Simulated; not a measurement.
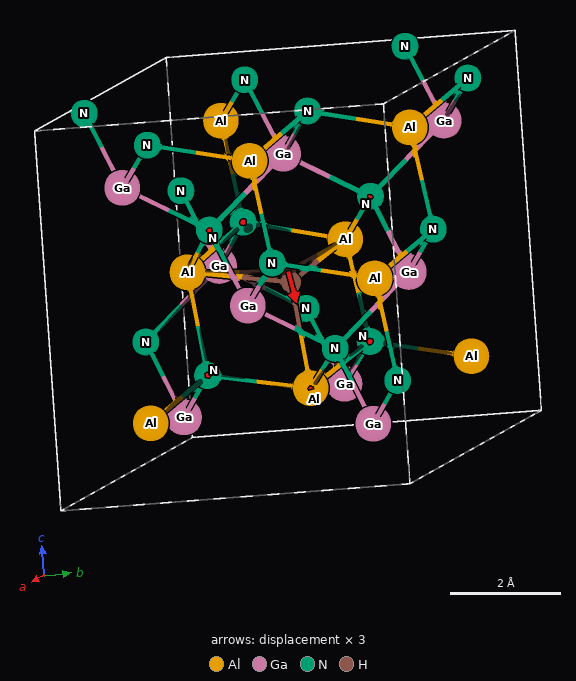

A relaxation of a defect cell of composition Al9Ga9HN18. The starting structure is drawn faded, the final one solid; red arrows show the displacements, 3 times their true length.

A ball-and-stick model of the cell of the calculation (origin shifted), seen slightly off an axis.

Case: H interstitial, charge +0, atoms relaxed at the host's cell.

Computed with DFT PBE, scalar-relativistic, plane waves, PAW. Settings: plane-wave cutoff 420 eV; k-point mesh 2 × 2 × 2; occupations gaussian; smearing width 0.01 eV; mesh shifted by (0.5, 0.5, 0.5); collinear spin; atoms relaxed in a fixed cell; force threshold 0.025 eV/Å; at most 45 steps.

> Which element moves most?

Hydrogen: up to 0.23 Å, against 0.04 Å for nitrogen.

> What happened in the run?

Over 3 geometry steps the energy falls by 0.132 eV per cell of the calculation. Largest force component: 0.6 eV/Å at the start, 0.0054 eV/Å at the end. The largest move is that of the H atom, 0.23 Å along [1 1 −3]. By element the largest moves are H 0.23 Å, N 0.04 Å, Al 0.03 Å, Ga 0.02 Å. The lattice vectors keep their values. Some distances before and after: Al–H 2.230 → 1.978 Å, Al–H 1.928 → 1.977 Å, Al–N 1.909 → 1.926 Å, Ga–N 1.983 → 1.969 Å. Bond angles that change, for instance: Al–N–Al 111.4° → 108.0°. The run took 100 s on 4 threads of Arm Neoverse V1, on a shared host, peak memory 1.5 GiB.

Limits of the set-up: the periodic images lie only 7.5 Å apart, so the values are limited by the cell's size.
